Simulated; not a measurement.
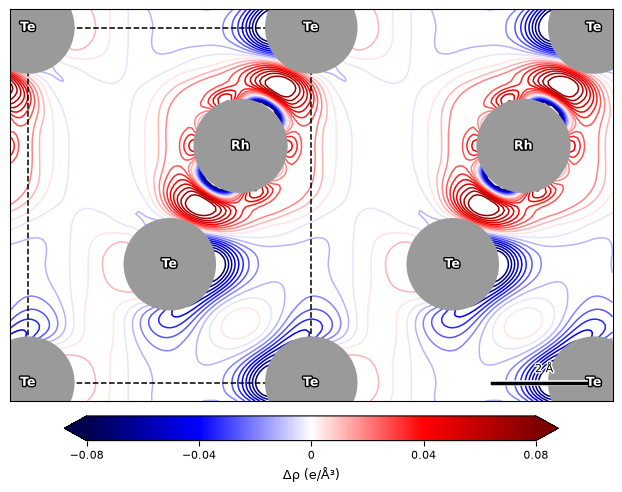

The picture shows: Te2Rh. Bonding charge density, ρ(crystal) − Σ ρ(neutral atoms): a map on the (110) plane of the conventional cell, with grey discs over the atomic cores. Cores are masked to 0.9 Å (Te) and 0.9 Å (Rh).

Space group P-3m1; not relaxed (largest force 0.3 eV/Å); the calculation finds a residual pressure of about 4 GPa at this fixed cell.

Method: DFT PBE, scalar-relativistic, plane waves, PAW.

In a PAW calculation such maps are meaningful between the atoms, not at the nuclei.

Question: What does the deformation density say about the bonding?

Answer: Rh–Te (2.64 Å): Δρ is +0.08 e/Å³ at the midpoint, where it peaks: a build-up of bond charge. Over the whole cell, outside the masked cores, the largest gain, 0.08 e/Å³, lies 1.3 Å from a rhodium nucleus and 1.3 Å from a tellurium one, and the largest loss, 0.08 e/Å³, lies 1.0 Å from a tellurium nucleus. In all about 0.25 e an atom is rearranged against the free atoms. Bader charges: Te +0.14 and Rh −0.29 e.

Run time: the run behind this (3 atoms in its input) took 24 s of wall time on one thread of Arm Neoverse V2, with a peak memory of 0.4 GiB. The host was shared, so the time is rough. The program was a development build.
